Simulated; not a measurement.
```yaml
crystal:
  lattice:
    - [-5.47113, 5.47113, -5.47113]
    - [5.47113, -5.47113, -5.47113]
    - [-5.47113, -5.47113, 5.47113]
  atoms:
    - { symbol: Al, position: [0.49279, 0.24222, 0.24240] }
    - { symbol: Al, position: [0.24902, 0.25069, 0.49995] }
    - { symbol: Al, position: [0.00002, 0.25033, 0.75041] }
    - { symbol: Al, position: [0.74957, 0.99987, 0.24949] }
    - { symbol: Al, position: [0.74955, 0.24921, 0.00008] }
    - { symbol: Al, position: [0.49781, 0.00046, 0.49995] }
    - { symbol: Al, position: [0.24938, 0.99957, 0.74928] }
    - { symbol: Al, position: [0.00004, 0.75023, 0.25061] }
    - { symbol: Al, position: [0.99704, 0.99895, 0.99916] }
    - { symbol: Al, position: [0.75020, 0.75707, 0.49995] }
    - { symbol: Al, position: [0.49808, 0.74882, 0.74906] }
    - { symbol: Al, position: [0.24899, 0.49971, 0.25085] }
    - { symbol: Al, position: [0.24941, 0.74907, 0.99982] }
    - { symbol: Al, position: [0.99989, 0.49977, 0.49995] }
    - { symbol: Al, position: [0.75033, 0.49978, 0.75748] }
    - { symbol: Al, position: [0.49782, 0.49974, 0.00073] }
    - { symbol: P, position: [0.49933, 0.99809, 0.24970] }
    - { symbol: P, position: [0.24856, 0.00060, 0.49995] }
    - { symbol: P, position: [0.00091, 0.00129, 0.75126] }
    - { symbol: P, position: [0.74959, 0.74997, 0.24863] }
    - { symbol: P, position: [0.74772, 0.99887, 0.99913] }
    - { symbol: P, position: [0.49842, 0.75119, 0.49996] }
    - { symbol: P, position: [0.24861, 0.74977, 0.75001] }
    - { symbol: P, position: [0.99857, 0.49972, 0.24990] }
    - { symbol: P, position: [0.00099, 0.75113, 0.00162] }
    - { symbol: P, position: [0.73131, 0.49962, 0.49993] }
    - { symbol: P, position: [0.49848, 0.49974, 0.75148] }
    - { symbol: P, position: [0.24695, 0.24820, 0.24841] }
    - { symbol: P, position: [0.24854, 0.49969, 0.00077] }
    - { symbol: P, position: [0.99858, 0.24974, 0.49995] }
    - { symbol: P, position: [0.74958, 0.24835, 0.75020] }
    - { symbol: P, position: [0.49932, 0.24946, 0.99827] }
    - { symbol: H, position: [0.56157, 0.49848, 0.49975] }
```

Spin-polarised.

Level of theory: DFT PBEsol, scalar-relativistic, plane waves, PAW.

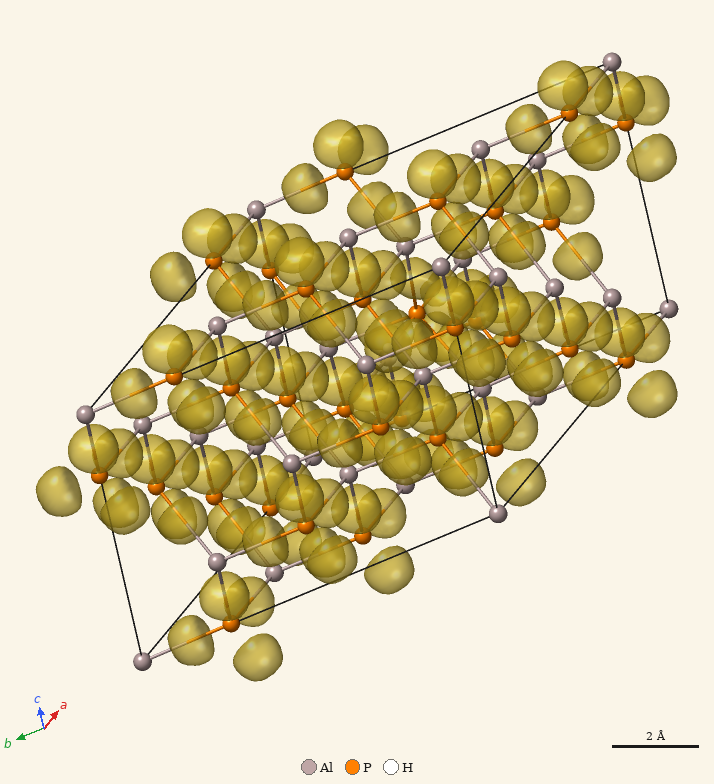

Al16P16H (cell with a defect). Isosurface of the electron localisation function at 0.85 (yellow), seen at an oblique angle. Only the valence region is drawn (cores and ρ < 0.01 e/Å³ removed). Sticks mark near contacts.

In a PAW calculation such maps are meaningful between the atoms, not at the nuclei.

Q: Where are the electrons localised?

A: The ELF exceeds this value in 64 regions between bonded Al–P atoms (shared pairs) and one region around a hydrogen nucleus, counted in one cell of 33 atoms. Any copies at cell faces, edges or corners count once.

Values along some short contacts:
P–H (1.60 Å): the ELF climbs to about 1 towards the hydrogen, as it does in any bond to H. Al–P (2.36 Å): the ELF peaks at about 0.95 between the atoms; a covalent bond.

Q: Does the calculation give a band gap?

A: It is gapped, with a Kohn–Sham gap of 0.29 eV on the k-point mesh, an upper bound to the gap of this method.

Time and hardware: a run of the PBEsol relaxation behind this (33 atoms in its input) took 8 min on 4 threads of Arm Neoverse N1, with a peak memory of 1.6 GiB. The command was `dft run input.yaml --threads 4 --pin off --max-ram 8192MiB --backend cpu --events-out ev --progress --plain --runs-dir out`. The host was shared with other jobs. The program was a development build.
